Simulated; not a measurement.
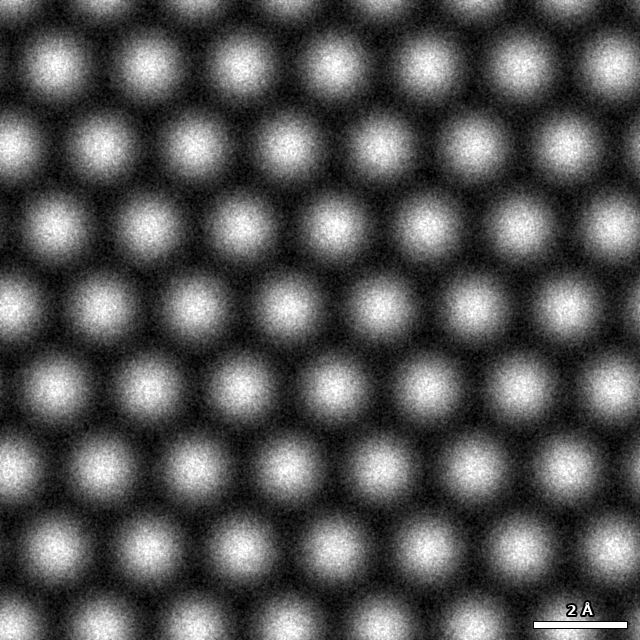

An image along [111] of one of the structures below (computed or model cells, partly hypothetical, each in its standard cell). The image is simulated as a sum over atoms of Z^1.6, blurred by a 0.99 Å probe (no channelling). The display is stretched by a gamma of 0.8; percentages refer to the linear signal. Shot noise was added.

A. Ru
Space group Fd-3m:1 (No. 227). a = 5.456 Å, b = 5.456 Å, c = 5.456 Å, α = 90.00°, β = 90.00°, γ = 90.00°
```csv
atom,site,symmetry,x,y,z
Ru,8b,-43m,0.2500,0.2500,0.7500
```

B. Ru
Space group P6_3/mmc (No. 194). a = 2.724 Å, b = 2.724 Å, c = 4.286 Å, α = 90.00°, β = 90.00°, γ = 120.00°
```tsv
atom	site	symmetry	x	y	z
Ru	2c	-6m2	0.3333	0.6667	0.2500
```

C. Ru
Space group Pm-3m (No. 221). a = 2.490 Å, b = 2.490 Å, c = 2.490 Å, α = 90.00°, β = 90.00°, γ = 90.00°
```csv
atom,site,symmetry,x,y,z
Ru,1a,m-3m,0.0000,0.0000,0.0000
```

D. Ru
Space group Pm-3n (No. 223). a = 4.812 Å, b = 4.812 Å, c = 4.812 Å, α = 90.00°, β = 90.00°, γ = 90.00°
| atom | site | symmetry | x | y | z |
| --- | --- | --- | --- | --- | --- |
| Ru | 2a | m-3. | 0.0000 | 0.0000 | 0.0000 |
| Ru | 6c | -4m.2 | 0.2500 | 0.0000 | 0.5000 |

Q: Which of them gives this image?

C, Ru. Along [111] the projected cells are A 2.23 × 2.23 Å, 120°; B 2.30 × 2.62 Å, 116°; C 2.03 × 2.03 Å, 120°; D 3.93 × 3.93 Å, 120°. The image repeats as C does.

Structure C: the geometry given to an electronic-structure calculation, possibly off equilibrium; the starting structure was generated, so it need not be a known form of this composition.

Time and hardware: 4 timed runs behind this took 8.6 to 91 s of wall time each, on 1 to 4 threads of Intel Xeon Platinum 8488C (Sapphire Rapids), where recorded. Some hosts were shared with other jobs. The program was a development build.
